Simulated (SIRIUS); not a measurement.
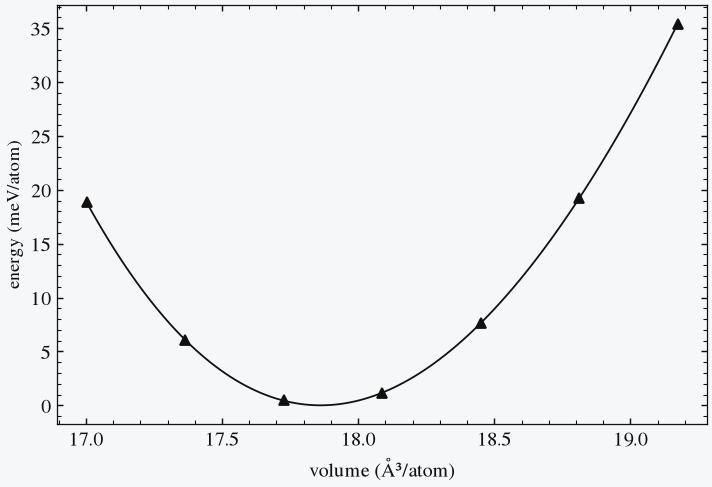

The plot gives the computed energy against volume for ZrS, space group Fm-3m (No. 225).

The given structure:
```xyz
2
Lattice="0.0000 2.6250 2.6250 2.6250 0.0000 2.6250 2.6250 2.6250 0.0000" Properties=species:S:1:pos:R:3 pbc="T T T"
Zr    0.0000    0.0000    0.0000
S     2.6250    2.6250    2.6250
```

How it was computed, with SIRIUS 7.12.0: all-electron LAPW DFT, no spin polarisation; energies at scaled volumes of the given cell, shape and fractions fixed, counted from the fit's minimum, third-order Birch-Murnaghan fit. Level: PBE.

- k mesh: 9×9×9
- occupations: Fermi–Dirac
- smearing width: 0.05 eV
- potentials: all electron FP LAPW
- program settings: basis apw+lo standard, gk cutoff 3.51 1/bohr, pw cutoff 20 1/bohr

This calculation gives: equilibrium volume 17.86 Å³/atom and bulk modulus 134 GPa.

Now Zr is replaced by Ba on all its sites, which gives BaS in the same structure. The second calculation uses k mesh 7×7×7. How do these quantities change?

The equilibrium volume rises from 17.86 to 33.21 Å³/atom (+86 %) and the bulk modulus falls from 134 to 42 GPa (−69 %).

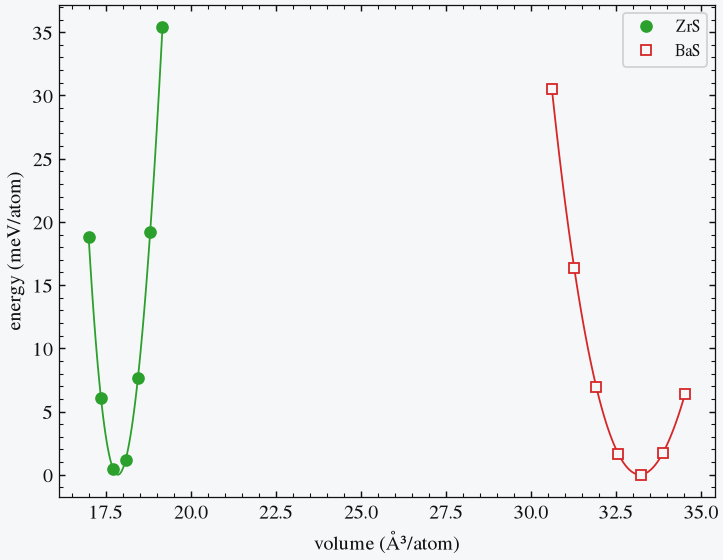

The two results together.

V0 and the bulk modulus come from third-order Birch–Murnaghan fits.

Of two timed runs behind this (PBE equation of state; inputs of 2 atoms), the shorter needed 4.5 min of wall time and the longer 7.5 min, on one thread of Arm Neoverse V1 or Arm Neoverse V2. The hosts were shared with other jobs, which can slow a run.
